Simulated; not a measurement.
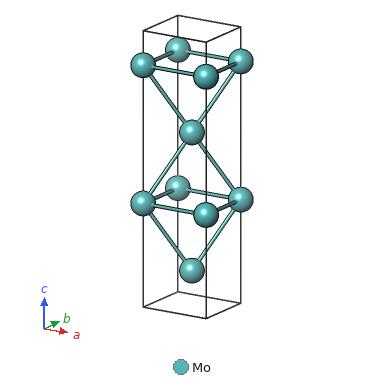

System: Mo, space group Im-3m (No. 229). The picture shows the cell.

Structure:
```
CELL_PARAMETERS angstrom
-1.57100 1.57100 -1.57100
-1.57100 -1.57100 1.57100
0.00000 6.28400 6.28400
ATOMIC_POSITIONS crystal
Mo 0.00000 0.00000 0.87500
Mo 0.50000 0.50000 0.12500
Mo 0.00000 0.00000 0.37500
Mo 0.50000 0.50000 0.62500
```

How it was computed, with an electronic-structure code: rigid slide of a crystal across a plane by tilting cell vector c, one fault a cell, unrelaxed, by plane-wave density functional theory with PAW datasets, free energies less that of the undisturbed cell; scalar-relativistic. Level: PBE, no spin polarisation.

- wave cutoff: 420 eV
- k mesh: 18×18×6
- occupations: Gaussian
- smearing width: 0.15 eV
- k shift: (0, 0, 0) (mesh steps)
- start: as given
- height of the cut: 0 (fraction of cell vector c)
- slip vector: (1, 1) (multiples of cell vectors a and b)

The points at slip 0.6, 0.7, 0.8 and 0.9 follow from computed ones by symmetry.

Describe the result: the fault energy against slip. The slip takes the values 0.0, 0.1, 0.2, 0.3, 0.4, 0.5, 0.6, 0.7, 0.8, 0.9.

The highest fault energy among the points, the barrier to rigid slip along this vector, is 3520 mJ/m² at slip 0.5; no local minimum, hence no metastable fault, shows among the points. The spacing at cut is 2.22 Å.

```
slip (fraction of the slip vector)  fault energy (mJ/m²)
                               0.0                   0.0
                               0.1                 254.6
                               0.2                1011.5
                               0.3                2135.4
                               0.4                3142.3
                               0.5                3519.4
                               0.6                3142.3
                               0.7                2135.4
                               0.8                1011.5
                               0.9                 254.6
```

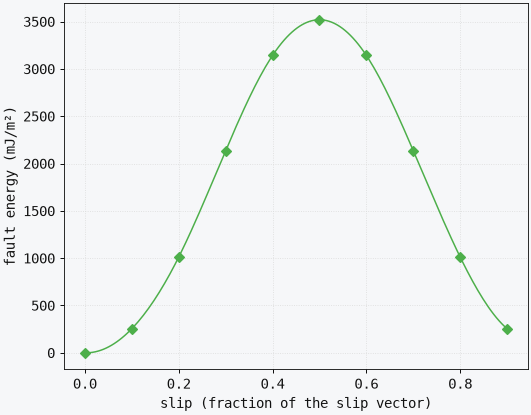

Note: reference crystal is not relaxed.

Timing: 6 of the runs behind this (PBE single point; inputs of 4 atoms) took 18 to 28 s of wall time each (median 25 s), on 2 threads of Arm Neoverse V1 or Intel Xeon 6975P-C (Granite Rapids). Launch command: `dft run input.yaml --threads 2 --pin off --max-ram 5120MiB --backend cpu --events-out ev --progress --plain --runs-dir out`. The hosts were shared, and the program was a development build.
